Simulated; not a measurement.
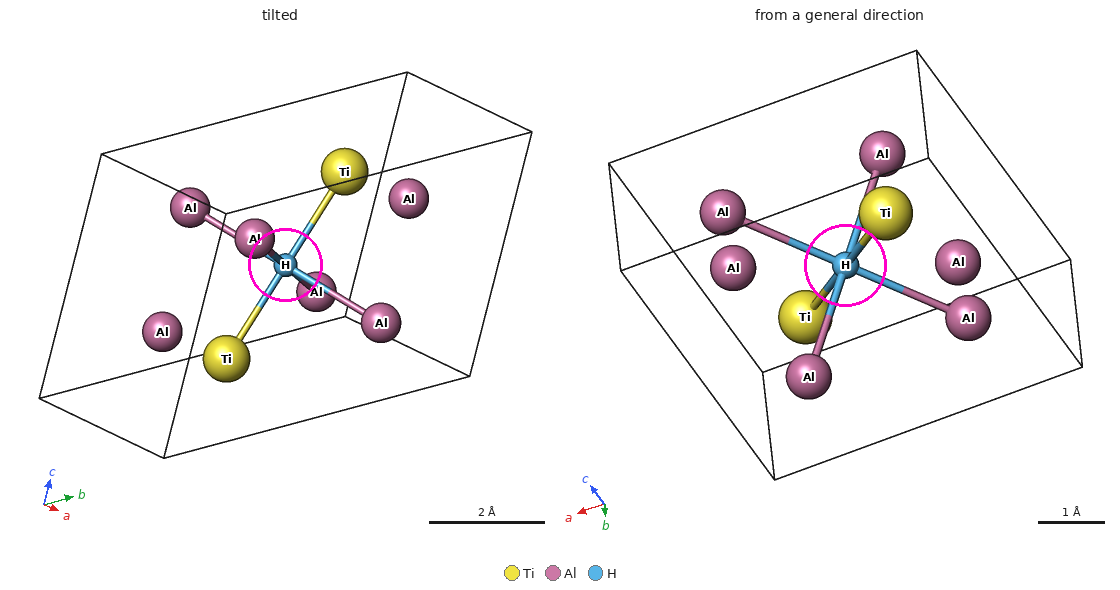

Ball-and-stick drawing of the structure, looking slightly off an axis and from a general direction. The parallelepiped is the supercell. The host is TiAl₃, in a cell of 8 sites, and the cell is neutral. A ring marks the defect's site.

### How does this supercell depart from the perfect host?

An interstitial hydrogen atom. It is bonded to four Al and two Ti in a distorted octahedral arrangement (about 2.1 Å to Al, 1.9 Å to Ti). Some metal-metal contacts may not be counted.

The atoms were relaxed in the host's cell with the program, DFT PBE, scalar-relativistic, plane waves, PAW.

The PBE relaxation behind this (9 atoms in its input) took 7.1 s on 4 threads of virtual AMD Turin (Zen 5), with a peak memory of 0.56 GiB. The machine was shared, and the program was a development build.
